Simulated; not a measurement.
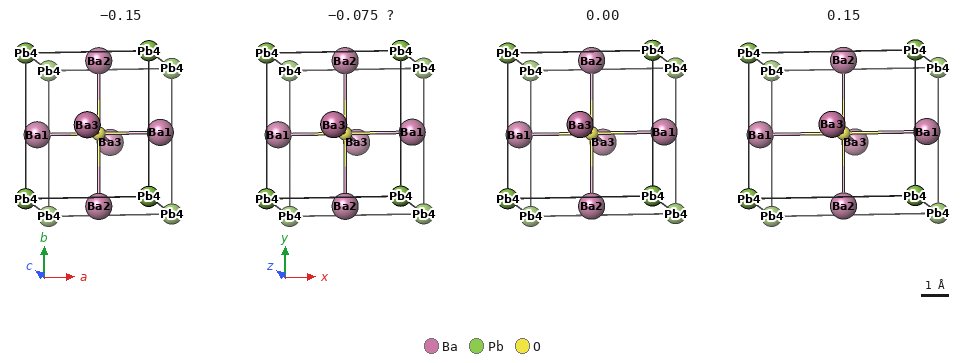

Energy scan for crystalline Ba₃PbO (Pm-3m), in which the cell is strained along x alone, with the atoms kept at their fractional coordinates. x, y and z are the Cartesian axes of the input. The picture is a ball-and-stick view of the cell of the calculation, seen along the c axis, with a slight tilt.

All numbers below come from an electronic-structure code, DFT r2SCAN, scalar-relativistic, plane waves, PAW. (plane-wave cutoff 500 eV; k-point mesh 10 × 10 × 10; occupations gaussian; smearing width 0.15 eV; no spin polarisation). Energies (free energies at the smearing named) are counted from the cell as listed in its source, which wasn't relaxed.

| strain | E − E(ref) (meV/atom) |
| --- | --- |
| −0.1500 | 296.0 |
| −0.1125 | 153.5 |
| −0.0750 | ? |
| 0.0000 | 0.0 |
| 0.0375 | 4.8 |
| 0.0750 | 25.6 |
| 0.1125 | 57.6 |
| 0.1500 | 97.2 |

One row is withheld. What is its energy?

Answer. A straight line between the two neighbours gives 102.3 meV/atom. A cubic through the four nearest rows (−0.1500, −0.1125, 0.0000, 0.0375) gives, with Lagrange weights, (−0.3000)(296.0) + (1.0000)(153.5) + (0.5000)(0.0) + (−0.2000)(4.8) = 63.7 meV/atom. The calculation gives 65.0 meV/atom, so the cubic is 1.3 meV/atom too low and the straight line 37.3 meV/atom too high, as the curve bends upwards here.

The whole profile:

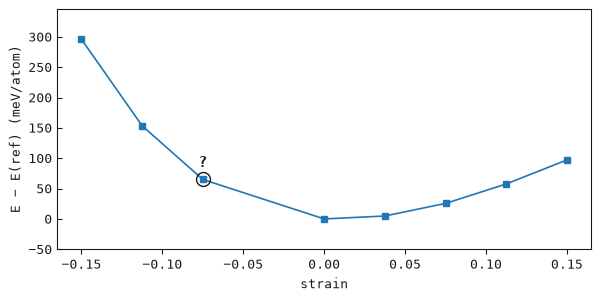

Run times: 8 of the runs behind this (r2SCAN single point; inputs of 5 atoms) needed 67 s to 2.8 min of wall time each (median 1.8 min), on one thread of Arm Neoverse V1. Launch command: `dft run input.yaml --threads 1 --pin off --max-ram 2560MiB --backend cpu --events-out ev --progress --plain --runs-dir out`. The hosts were shared, so the times are rough. The program was a development build.
